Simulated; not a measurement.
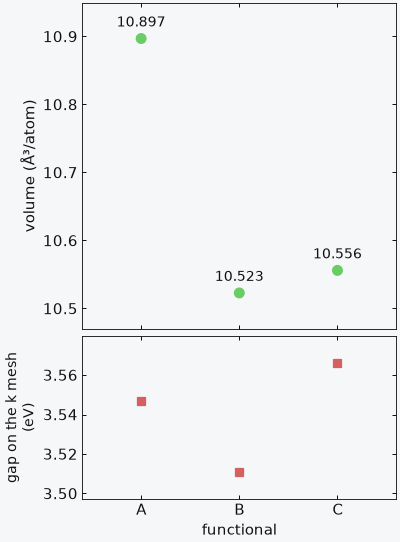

The figure shows the volume by functional, with the gap on the k mesh below, for LiNbO₃, space group P1 (No. 1). The labels are replaced by letters. In alphabetical order the cases are: PBE; PBE+D3(BJ); PBEsol.

Cell as given: a = 5.154 Å, b = 5.531 Å, c = 8.927 Å, α = 74.38°, β = 89.98°, γ = 62.24°; 20 atoms.

How it was computed, with an electronic-structure code: volume and cell lengths of one structure relaxed by several density functionals; plane waves with PAW datasets, Γ-centred k mesh. All runs: no spin polarisation.

- occupations: Gaussian
- smearing width: 0.02 eV

The space group named is that of the starting cell.

Which letter stands for which functional?

Answer. A: PBE (10.9 Å³/atom); B: PBEsol (10.5 Å³/atom); C: PBE+D3(BJ) (10.6 Å³/atom).

Run times: 3 of the runs behind this (inputs of 20 atoms) needed 7.3 to 8.7 min of wall time each, on 4 threads of Intel Xeon at 2.7 GHz. The hosts were shared, so the times are rough. The program was a development build.
